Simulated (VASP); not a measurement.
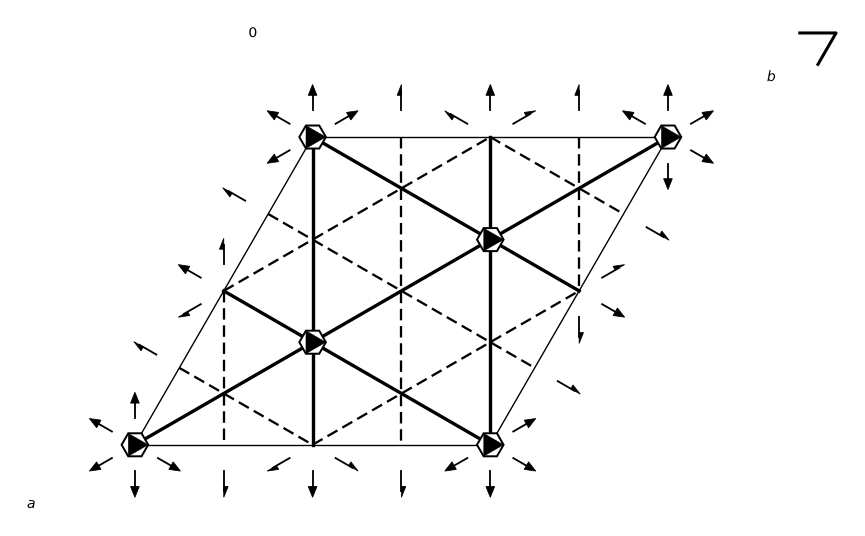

Symmetry elements of a space group, projected down c, computed from the operations of a computed or model structure of composition TaInSe2.

Graphical symbols as in the International Tables (origin upper left, heights as fractions; handed screw axes are marked by their printed symbols).

Q: Give the Hermann–Mauguin symbol and number.

A: P-6m2 (No. 187); primitive hexagonal, point group -6m2, 12 general positions a cell.

Q: List the elements shown.

A: −6 axes along c at (0, 0), (1/3, 2/3), (2/3, 1/3); mirror planes holding c and [1 2 0] or [2 1 0] or [−1 1 0]; in-plane glide planes holding c and [1 2 0] or [2 1 0] or [−1 1 0]; a mirror plane normal to c at height 0; 2 axes along [1 2 0] at height 0; 2 axes along [2 1 0] at height 0; 2 axes along [−1 1 0] at height 0; 2₁ axes along [1 2 0] at height 0; 2₁ axes along [2 1 0] at height 0; 2₁ axes along [−1 1 0] at height 0. Heights repeat every half period; positions are (a, b) fractions, modulo 1.

Q: Write the general positions (in any order).

A: x, y, z
−x+y, −x, −z
−y, x−y, z
x, y, −z
−x+y, −x, z
−y, x−y, −z
−y, −x, −z
x, x−y, z
−x+y, y, −z
−y, −x, z
x, x−y, −z
−x+y, y, z

Run time: the PBE single point behind this (4 atoms in its input) took 43 s of wall time on one MPI rank of AMD EPYC 9R45 (Zen 5). The command was `mpirun -np 1 vasp_std > vasp.out`. The host was shared, so the time is rough.
